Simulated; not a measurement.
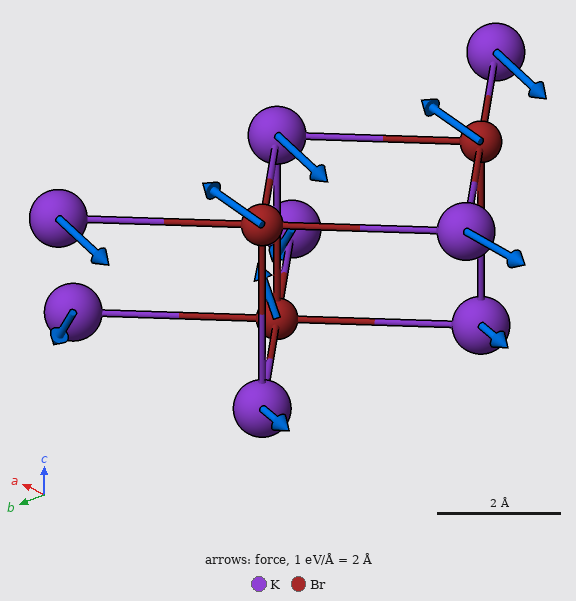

Starting geometry of a slab of composition KBr (cut from the Fm-3m phase) with the computed forces as blue arrows. A ball-and-stick model of the atoms within 5.0 Å of the atom that moves most (axes of the 1 × 2 repeat of the cell, outlined in the plane, without the vacuum (origin shifted)), seen from a free direction.

Case: stripe of 2 of 4 rows, two steps. 8 atoms are held fixed.

Level of theory: DFT PBE, scalar-relativistic, plane waves, PAW.

Input
```yaml
crystal:
  lattice:
    - [18.9529956405, 0.0, 0.0]
    - [0.0, 4.7382489101, 0.0]
    - [0.0, 0.0, 22.0513438059]
  atoms:
    - { symbol: K, position: [0.0, 0.0, 0.0680230653] }
    - { symbol: K, position: [0.125, 0.5, 0.2199615578] }
    - { symbol: Br, position: [0.0, 0.0, 0.2199615578] }
    - { symbol: Br, position: [0.125, 0.5, 0.0680230653] }
    - { symbol: K, position: [0.25, 0.0, 0.0680230653] }
    - { symbol: K, position: [0.375, 0.5, 0.2199615578] }
    - { symbol: Br, position: [0.25, 0.0, 0.2199615578] }
    - { symbol: Br, position: [0.375, 0.5, 0.0680230653] }
    - { symbol: K, position: [0.5, 0.0, 0.0680230653] }
    - { symbol: K, position: [0.625, 0.5, 0.2199615578] }
    - { symbol: Br, position: [0.5, 0.0, 0.2199615578] }
    - { symbol: Br, position: [0.625, 0.5, 0.0680230653] }
    - { symbol: K, position: [0.75, 0.0, 0.0680230653] }
    - { symbol: K, position: [0.875, 0.5, 0.2199615578] }
    - { symbol: Br, position: [0.75, 0.0, 0.2199615578] }
    - { symbol: Br, position: [0.875, 0.5, 0.0680230653] }
    - { symbol: K, position: [0.0, 0.0, 0.3719000503] }
    - { symbol: Br, position: [0.125, 0.5, 0.3719000503] }
    - { symbol: K, position: [0.25, 0.0, 0.3719000503] }
    - { symbol: Br, position: [0.375, 0.5, 0.3719000503] }
    - { symbol: K, position: [0.5, 0.0, 0.3719000503] }
    - { symbol: Br, position: [0.625, 0.5, 0.3719000503] }
    - { symbol: K, position: [0.75, 0.0, 0.3719000503] }
    - { symbol: Br, position: [0.875, 0.5, 0.3719000503] }
    - { symbol: K, position: [0.125, 0.5, 0.5238385428] }
    - { symbol: Br, position: [0.0, 0.0, 0.5238385428] }
    - { symbol: K, position: [0.375, 0.5, 0.5238385428] }
    - { symbol: Br, position: [0.25, 0.0, 0.5238385428] }
basis:
  ecutwfc: 420
kpoints:
  mp_grid: { grid: [2, 6, 1] }
hamiltonian:
  xc: pbe
scf:
  occupations: { method: gaussian, width: 0.05 }
output:
  forces: true
  eigenvalues: true
  populations: true
  write_density: true
  write_potential: true
  elf: true
  volumetric_format: npy
relax:
  adjacent_minimum: "off"
  f_tol: 0.02
  max_steps: 45
  constraints: [{ sites: [0, 3, 4, 7, 8, 11, 12, 15] }]
efield:
  axis: 3
  dipole_correction: true
  ramp_width: 0.04
```

Run as
```bash
dft run input.yaml --threads 4 --pin off --max-ram 9216MiB --backend cpu --events-out ev --progress --plain --runs-dir out
```

### What follows when this structure is relaxed?

It isn't relaxed: the largest force vector, on Br28, is 0.76 eV/Å. The final displacements follow the starting forces only in part (cosine between the two patterns 0.82). Over 5 geometry steps the energy falls by 0.601 eV per cell of the calculation. The largest force component left free by the constraints goes from 0.76 to 0.0041 eV/Å. The largest move is that of K27, 0.40 Å at 80° to the normal (−c side). By element the largest moves are K 0.40 Å, Br 0.26 Å. The cell doesn't change. Near-neighbour distances that change, for instance: K27–Br28 3.350 → 3.058 Å, K25–Br28 3.350 → 3.583 Å, Br20–K27 3.350 → 3.145 Å, K19–Br20 3.350 → 3.553 Å. Among the angles between lasting bonds that change: Br28–K27–Br28 90.0° → 101.6°, Br20–K27–Br28 90.0° → 100.7°. The run took 8.2 min on 4 threads of Arm Neoverse V1, on a shared host, peak memory 5.3 GiB.
